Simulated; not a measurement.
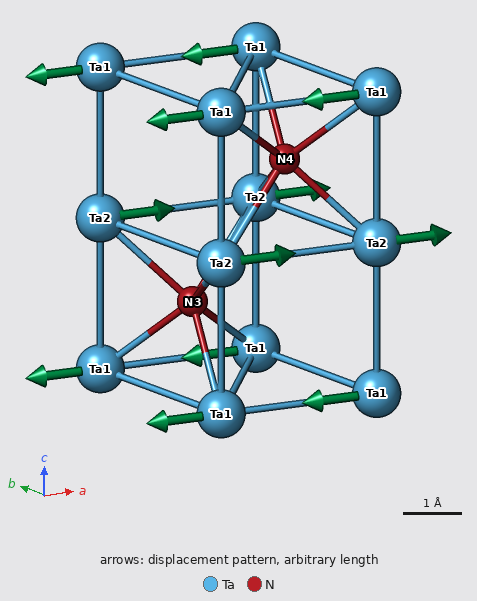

Lattice vibrations of a crystal of TaN relaxed at 5 GPa, space group P6₃/mmc (No. 194), at the zone centre. The optical levels lie at 154 (×2), 271, 443 (×2), 527 (×2), 532, 597 cm⁻¹. One mode is drawn. Displacements are drawn as green arrows; their common scale and sign are arbitrary. Style: ball-and-stick. Shown: the cell of the calculation, from a free direction.

Level of theory: DFT LDA, scalar-relativistic, plane waves, PAW. (plane-wave cutoff 420 eV; k-point mesh 18 × 18 × 8; occupations fermi dirac; smearing width 0.15 eV; target pressure 5 GPa; no spin polarisation)

The frequencies depend somewhat on the k-mesh and the smearing.

> To which level does it belong?

The level at 154 cm⁻¹. This is the E₂u mode (doubly degenerate; one member of the set is drawn), the lowest optical level, silent by symmetry (neither infrared- nor Raman-active). The N atoms stay at rest; atoms of one kind move against one another, with no net shift of their sublattice.

The LDA phonon run behind this needed 9.7 min of wall time on one thread of Intel Xeon at 2.5 GHz (Skylake/Cascade Lake), with a peak memory of 2.1 GiB. The host was shared with other jobs. The program was a development build.
